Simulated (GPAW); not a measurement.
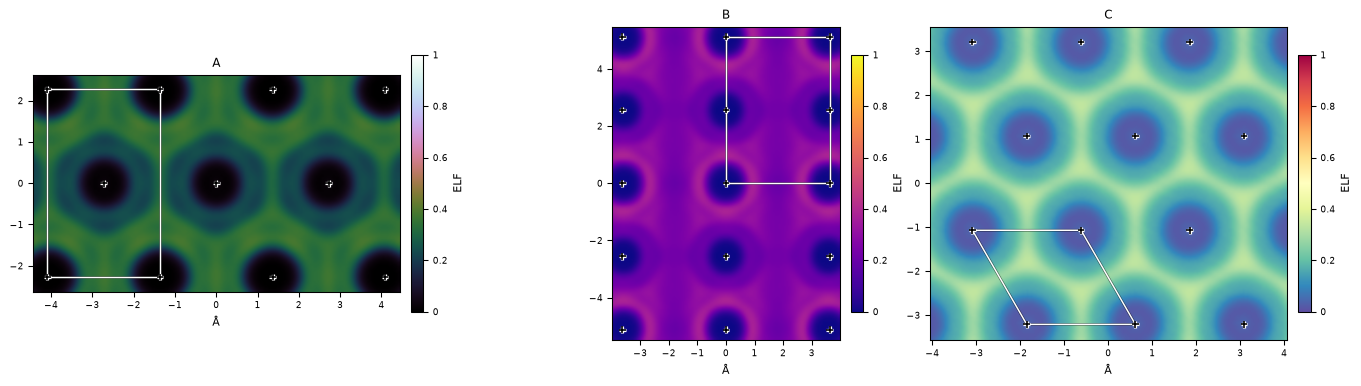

The ELF of 3 systems, each on a plane through atoms (crosses mark nuclei in the plane).

Level of theory: GPAW, Kohn-Sham DFT of a periodic cell, PBEsol, PAW data sets made by gpaw-setup for the functional.

System 1: MnIr, the (011) plane of the conventional cell. Space group P4/mmm; computed pressure about −20 GPa in this cell; spin-polarised.

System 2: Co, the (001) plane of the conventional cell. Space group P6₃/mmc; a structure from a database of computed crystals, not necessarily the ambient phase; computed pressure about −5 GPa in this cell; spin-polarised.

System 3: Ni3Pt, the (110) plane of the conventional cell. Space group Pm-3m; a structure from a database of computed crystals, not necessarily the ambient phase; computed pressure about −3 GPa in this cell; spin-polarised.

### Match each panel to its system.

Panel A is system 1, MnIr: the plane holds Ir and Mn. Mn–Ir (2.65 Å): the ELF is about 0.35 at the midpoint. Panel B is system 3, Ni3Pt: the plane holds Pt and Ni. Ni–Pt (2.56 Å): the ELF is about 0.30 at the midpoint. Panel C is system 2, Co: the plane holds Co. Co–Co (2.47 Å): the ELF is about 0.30 at the midpoint; no localised pair shows between them.

Cost: 3 timed runs behind this (PBEsol single point; inputs of 2 to 4 atoms) needed 87 s to 2.8 min of wall time each, on one thread of Arm Neoverse V2. The hosts were shared with other jobs, which can slow a run.
